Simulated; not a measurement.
```yaml
crystal:
  lattice:
    - [5.19963, 0.00000, 0.00000]
    - [-2.59981, 4.50301, 0.00000]
    - [0.00000, 0.00000, 2.91036]
  atoms:
    - { symbol: Ta, position: [0.33333, 0.66667, 0.50000] }
    - { symbol: Ta, position: [0.66667, 0.33333, 0.50000] }
    - { symbol: Ta, position: [0.00000, 0.00000, 0.00000] }
    - { symbol: N, position: [0.39241, 0.00000, 0.00000] }
    - { symbol: N, position: [0.60759, 0.60759, 0.00000] }
    - { symbol: N, position: [0.00000, 0.39241, 0.00000] }
```

Space group P-62m.

Method: DFT r2SCAN, scalar-relativistic, plane waves, PAW.

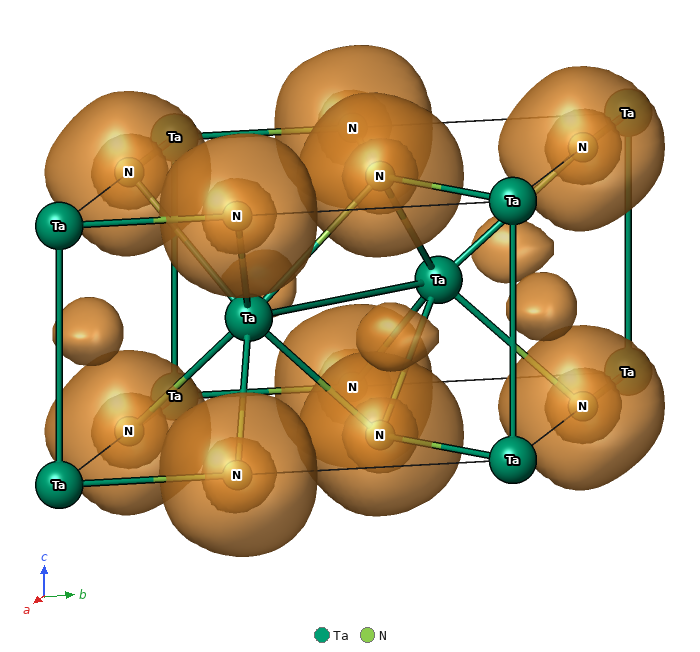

TaN. Isosurface of the ELF at 0.65 (orange), seen slightly off an axis. Only the valence region is drawn (cores and ρ < 0.01 e/Å³ removed). Sticks mark near contacts.

### Identify the bonds, lone pairs and shells in this picture.

The surface consists of three regions wrapped around N (the valence shell of each) and three pockets between the atoms, centred on no nucleus (multi-centre or interstitial), counted in one cell of 6 atoms. Any copies at cell faces, edges or corners count once. Along the contacts the grid gives the following. Ta–N (2.04 Å): the ELF peaks at about 0.85 in the valence shell of N, 0.6 Å from its nucleus, and is about 0.30 at the midpoint. Ta–Ta (2.91 Å): the ELF is about 0.20 at the midpoint (no localised pair shows between them).

### Metal or insulator at this level of theory?

It has no gap at the Fermi level in this calculation; for some compounds with open d or f shells that is a failure of the functional, or of the magnetic order tried, and not a property.

A run of the r2SCAN cell relaxation behind this (6 atoms in its input) took 2.3 min on one thread of Intel Xeon 6975P-C (Granite Rapids), with a peak memory of 0.72 GiB. Launch command: `dft run input.yaml --threads 1 --pin off --max-ram 2560MiB --backend cpu --events-out ev --progress --plain --runs-dir out`. The host was shared, and the program was a development build.
